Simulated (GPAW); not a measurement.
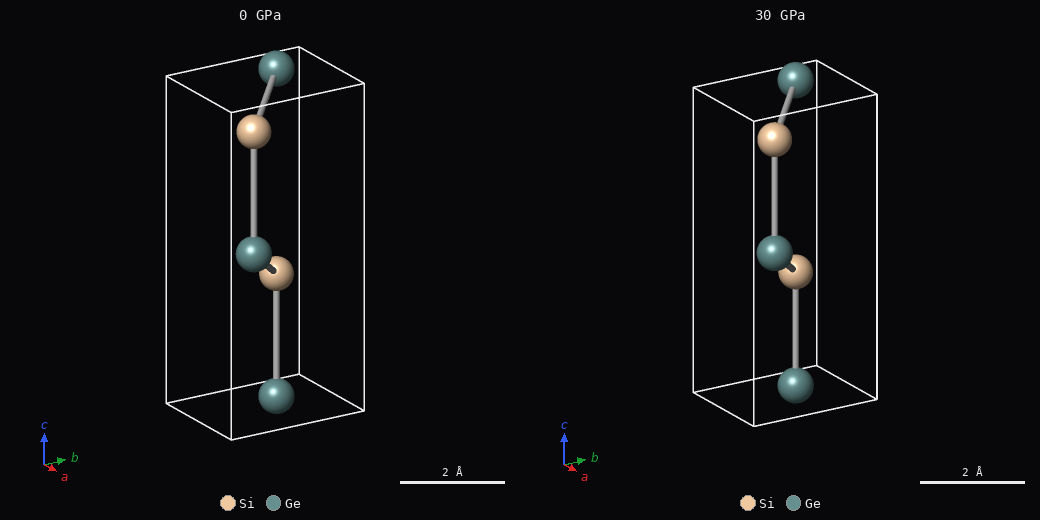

SiGe, wurtzite, space group P6₃mc (No. 186), relaxed (cell and atoms) under a series of hydrostatic pressures; the conventional cell is drawn at the lowest and the highest, to one scale (sticks follow a distance rule). The start was a structure listed in the Materials Project. It needn't be the stable form of this composition.

Alike in all runs: GPAW 26.7.0; functional PBEsol; potentials PAW data sets generated in the run's folder for this functional; cutoff 600 eV; k mesh 7 × 7 × 4 on the run's cell of 4 atoms; occupations fermi-dirac, width 0.05 eV; no spin polarisation; no spin-orbit coupling.

```tsv
pressure (GPa)	volume (Å³/atom)	a (Å)	c (Å)
0.1	21.374	3.911	6.456
2.0	20.896	3.881	6.407
5.0	?	?	?
9.9	19.410	3.787	6.252
20.0	18.078	3.694	6.119
30.0	17.099	3.623	6.017
```

What equation of state do the given rows imply, and what volume does it predict for the missing row?

Answer. The fit gives V0 = 21.39 Å³/atom, B0 = 83 GPa and B0′ = 4.2, which puts the volume at 5.0 GPa at 20.27 Å³/atom. The run gave volume 20.270 Å³/atom; a 3.842 Å; c 6.343 Å.

Which axis yields most up to 30 GPa?

Answer. The axes shrink nearly alike: a −7.4 %, c −6.8 %, against −20.0 % in volume.

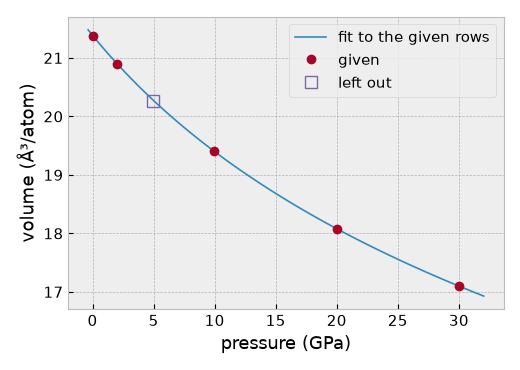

Volume against pressure, with the fit. The structure was kept in its own symmetry, so a change to another phase within this range wouldn't be seen. The gaps aren't listed, since this mesh can miss the band edges.

Caveat: the grids may change between steps.

Run times: 6 timed runs behind this (PBEsol cell relaxation; inputs of 4 atoms) needed 53 s to 2.3 min of wall time each (median 77 s), on one thread of Arm Neoverse V2. The hosts were shared with other jobs, which can slow a run.
